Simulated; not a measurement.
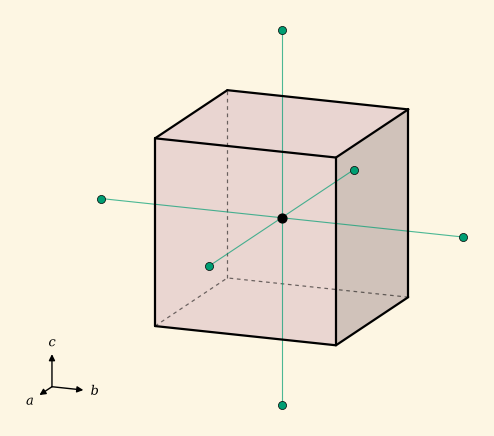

Crystal: TbTl3, the end point of a relaxation with DFT, PAW plane waves, pbe. The Wigner–Seitz cell of the crystal's lattice, with lines to the lattice points that define its faces. Symmetry computed with spglib at a tolerance of 0.002 Å; standard conventional cell.

a = 4.818 Å, b = 4.818 Å, c = 4.818 Å, α = 90.00°, β = 90.00°, γ = 90.00°; lattice centring P.

Q: What is the cell's combinatorial type?

A: A parallelepiped: 6 faces (6 with 4 edges), 12 edges, 8 vertices. Its volume is that of the primitive cell, 111.8 Å³.

Q: Which lattice vectors do the faces bisect?

A:
| example | length (Å) | faces | edges of each | area (Å²) |
| --- | --- | --- | --- | --- |
| a | 4.82 | 6 | 4 | 23.2 |

The run behind this (8 atoms in its input) took 2.4 min of wall time on 2 threads of Arm Neoverse V1. The host was shared with other jobs. The program was a development build.
